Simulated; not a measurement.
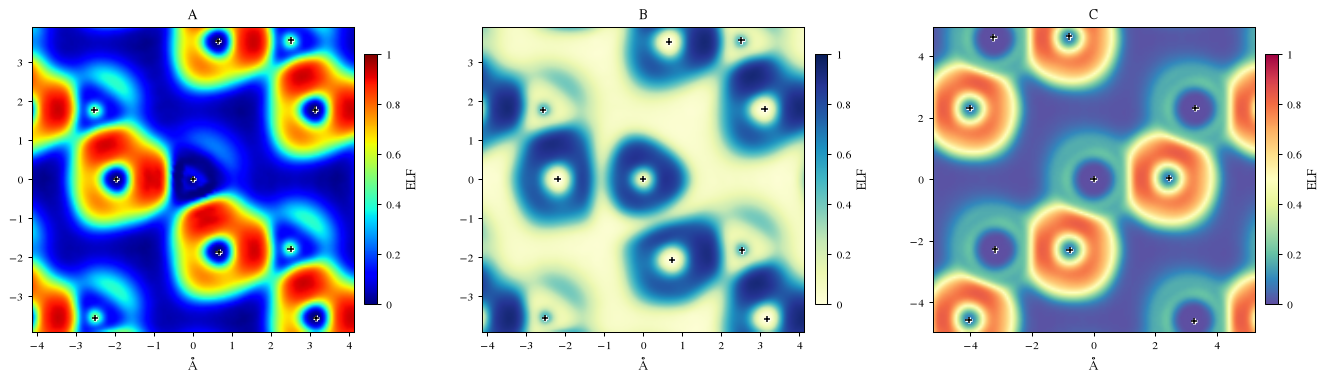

The electron localisation function of 3 systems, each on a plane through atoms (crosses mark nuclei in the plane).

Theory: DFT PBEsol, scalar-relativistic, plane waves, PAW.

System 1: Zn$_{16}$Se$_{15}$ (cell charge +1, with a compensating background) (cell with a defect), the (11̄0) plane of the calculation cell. Spin-polarised.

System 2: GdSi$_{15}$C$_{16}$ (cell charge −1, with a compensating background) (cell with a defect), the (001) plane of the calculation cell. Spin-polarised.

System 3: AlSi$_{15}$C$_{16}$ (cell charge −1, with a compensating background) (cell with a defect), the (100) plane of the calculation cell. 

```yaml
crystal:
  lattice:
    - [-4.35679, 4.35679, -4.35679]
    - [4.35679, 4.35679, 4.35679]
    - [4.35679, -4.35679, -4.35679]
  atoms:
    - { symbol: Al, position: [0.25000, 0.25000, 0.75000] }
    - { symbol: Si, position: [0.99819, 0.49827, 0.75000] }
    - { symbol: Si, position: [0.49827, 0.25000, 0.49819] }
    - { symbol: Si, position: [0.75000, 0.75000, 0.75000] }
    - { symbol: Si, position: [0.25000, 0.49827, 0.49819] }
    - { symbol: Si, position: [0.49827, 0.99819, 0.75000] }
    - { symbol: Si, position: [0.00173, 0.74992, 0.50173] }
    - { symbol: Si, position: [0.75000, 0.25000, 0.25000] }
    - { symbol: Si, position: [0.50181, 0.50181, 0.25008] }
    - { symbol: Si, position: [0.74992, 0.00173, 0.50173] }
    - { symbol: Si, position: [0.99819, 0.25000, 0.99827] }
    - { symbol: Si, position: [0.25000, 0.75000, 0.25000] }
    - { symbol: Si, position: [0.00173, 0.00173, 0.24992] }
    - { symbol: Si, position: [0.75008, 0.50181, 0.00181] }
    - { symbol: Si, position: [0.50181, 0.75008, 0.00181] }
    - { symbol: Si, position: [0.25000, 0.99819, 0.99827] }
    - { symbol: C, position: [0.25000, 0.25000, 0.48852] }
    - { symbol: C, position: [0.99912, 0.49806, 0.49912] }
    - { symbol: C, position: [0.50088, 0.25000, 0.24894] }
    - { symbol: C, position: [0.75106, 0.75106, 0.50194] }
    - { symbol: C, position: [0.25000, 0.50088, 0.24894] }
    - { symbol: C, position: [0.49806, 0.99912, 0.49912] }
    - { symbol: C, position: [0.00194, 0.75106, 0.25106] }
    - { symbol: C, position: [0.74894, 0.25000, 0.00088] }
    - { symbol: C, position: [0.51148, 0.51148, 0.01148] }
    - { symbol: C, position: [0.75106, 0.00194, 0.25106] }
    - { symbol: C, position: [0.98852, 0.25000, 0.75000] }
    - { symbol: C, position: [0.25000, 0.74894, 0.00088] }
    - { symbol: C, position: [0.99912, 0.99912, 0.99806] }
    - { symbol: C, position: [0.74894, 0.50088, 0.75000] }
    - { symbol: C, position: [0.50088, 0.74894, 0.75000] }
    - { symbol: C, position: [0.25000, 0.98852, 0.75000] }
```

**Which map belongs to which system?**

Panel A is system 3, AlSi$_{15}$C$_{16}$: the plane holds Al, Si and C. Si–C (1.85 Å): the ELF peaks at about 0.95 between the atoms (a shared electron pair). Panel B is system 2, GdSi$_{15}$C$_{16}$: the plane holds Gd, Si and C. Si–C (1.82 Å): the ELF peaks at about 0.90 between the atoms; a covalent bond. Panel C is system 1, Zn$_{16}$Se$_{15}$: the plane holds Zn and Se. Zn–Se (2.44 Å): the ELF is about 0.60 at the midpoint.

Time and hardware: 3 timed runs behind this (PBEsol relaxation; inputs of 31 to 32 atoms) needed 10 s to 16 min of wall time each, on 8 threads of Arm Neoverse N1 or Arm Neoverse V1. Launch command: `dft run input.yaml --threads 8 --pin off --max-ram 16384MiB --backend cpu --events-out ev --progress --plain --runs-dir out`. The hosts were shared with other jobs. The program was a development build.
